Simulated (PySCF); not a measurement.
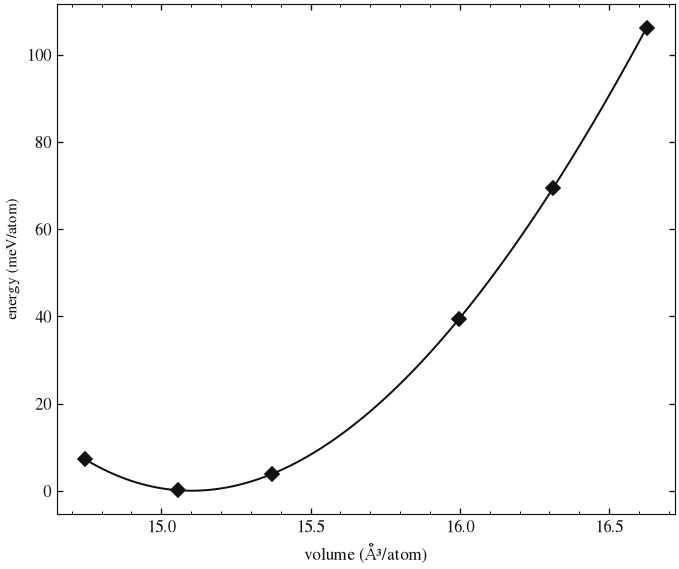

The picture above shows the energy against volume.

Calculation (PySCF 2.14.0): periodic DFT in Gaussian orbitals, no spin polarisation; energies at scaled volumes of the given cell, shape and fractions fixed, counted from the fit's minimum, third-order Birch-Murnaghan fit. Level: PBE.

**For which of these solids was it computed?**
A. SnS, Fm-3m (No. 225)
B. NbIr, P4/mmm (No. 123)
C. BiTe, Fm-3m (No. 225)

B, NbIr: energy from 0 meV/atom to 106 meV/atom, V0 15.1 Å³/atom, B0 264 GPa. The others give: SnS, energy from 0.13 meV/atom to 41.86 meV/atom, V0 25.22 Å³/atom, B0 54.2 GPa; BiTe, energy from 0.15 meV/atom to 41.73 meV/atom, V0 34.72 Å³/atom, B0 46.9 GPa.

For BiTe, limits of the calculation: spin-orbit coupling left out, heavy elements.

For NbIr, limits of the calculation: coarse k mesh; shape and atomic fractions are frozen while scaling, which makes layered, chain and framework solids too stiff.

Time and hardware: 3 timed runs behind this (inputs of 2 atoms) took 2.3 to 10 min of wall time each, on 2 to 4 threads of various Arm Neoverse and Intel Xeon processors. The hosts were shared with other jobs, which can slow a run.
